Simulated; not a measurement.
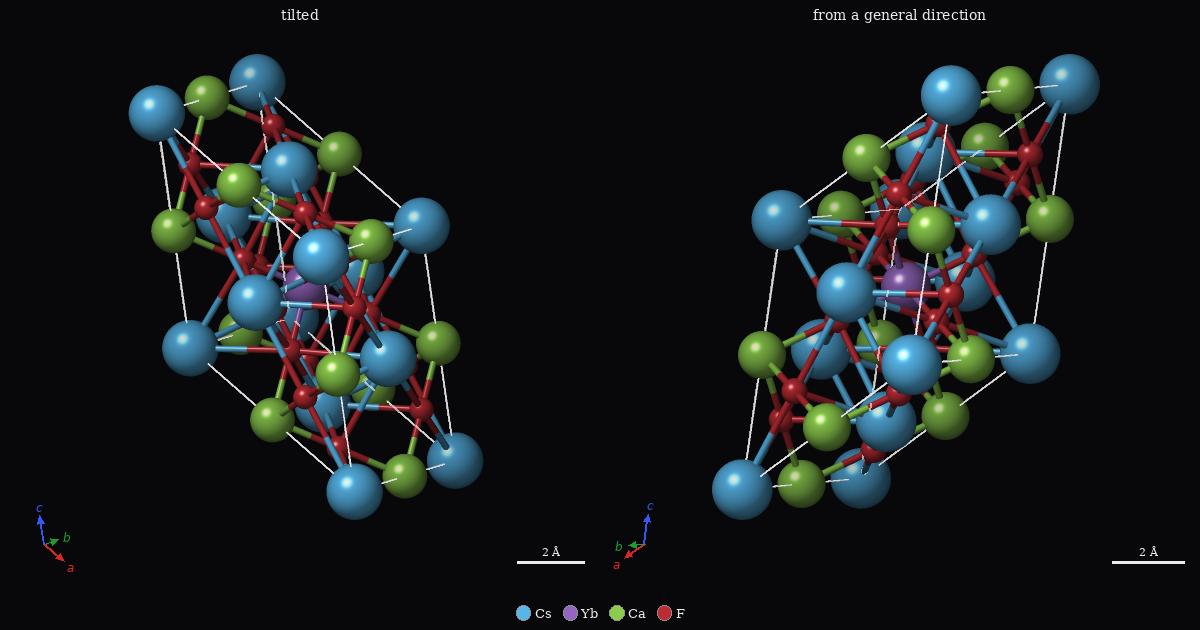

The structure above is drawn in ball-and-stick style and viewed slightly off an axis and from a general direction. Lines trace the edges of the supercell. The host is CsCaF3, in a cell of 20 sites, and the cell carries a charge of +1.

> How does this supercell depart from the perfect host?

Ytterbium on a calcium site (a substitutional impurity). It is bonded to six F in an octahedral arrangement at about 2.2 Å.

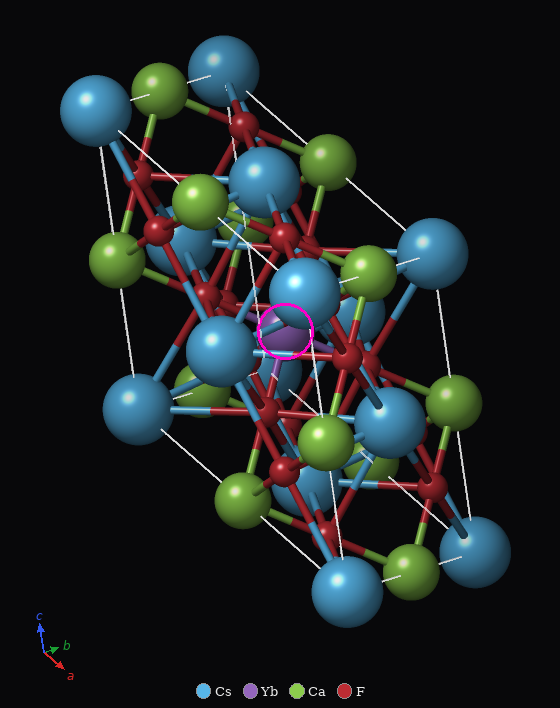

The same cell with a ring at the defect's site.

The atoms were relaxed in the host's cell with DFT PBE+U, scalar-relativistic, plane waves, PAW.

Cost: the PBE+U relaxation behind this (20 atoms in its input) took 8.8 s (wall time) on 8 threads of Arm Neoverse V2, with a peak memory of 1.2 GiB. The machine was shared, so the time is rough. The program was a development build.
